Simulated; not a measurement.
The calculation's input:

```
crystal:
  lattice:
    - [-2.0246315468, 2.0246315468, 2.9059588708]
    - [2.0246315468, -2.0246315468, 2.9059588708]
    - [2.0246315468, 2.0246315468, -2.9059588708]
  atoms:
    - { symbol: Al, position: [0.75, 0.25, 0.5] }
    - { symbol: Al, position: [0.25, 0.75, 0.5] }
    - { symbol: Cu, position: [0.5, 0.5, 0.0] }
basis:
  ecutwfc: 420
kpoints:
  mp_grid: { grid: [16, 16, 16] }
hamiltonian:
  xc: pbesol
scf:
  occupations: { method: gaussian, width: 0.15 }
output:
  forces: true
  stress: true
  eigenvalues: true
  write_density: true
  write_potential: true
  elf: true
  volumetric_format: npy
```

Run with:

```sh
dft run input.yaml --threads 2 --pin off --max-ram 5120MiB --backend cpu --events-out ev --progress --plain --runs-dir out
```

Below, planes, directions and counts refer to the conventional cell (a = 4.05 Å, b = 4.05 Å, c = 5.81 Å, α = 90.00°, β = 90.00°, γ = 90.00°).

Space group I4/mmm; a structure from a database of computed crystals, not necessarily the ambient phase; changed on purpose from its base cell (strain +0.000 along x and y, +0.015 along z, atoms carried along); computed without spin polarisation.

Level of theory: DFT PBEsol, scalar-relativistic, plane waves, PAW.

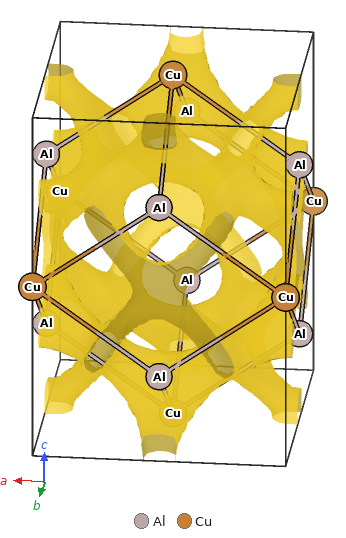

Al2Cu. Isosurface of the electron localisation function at 0.6 (yellow), seen at an oblique angle. Core shells and regions of very low density are left out. Sticks mark near contacts.

In a PAW calculation such maps are meaningful between the atoms, not at the nuclei.

> Describe the localisation domains.

At this value the surface marks out one network that runs through the whole crystal, counted in one cell of 6 atoms. Regions shared between cells count once.

Values along some short contacts:
Al–Cu (2.49 Å): the ELF peaks at about 0.70 between the atoms.

> Does the calculation make it a metal, or give it a gap?

It is gapless in this calculation (a metal or semimetal).

Run time: the PBEsol single point behind this (3 atoms in its input) took 7.4 s of wall time on 2 threads of Arm Neoverse V2, with a peak memory of 0.5 GiB. The host was shared with other jobs. The program was a development build.
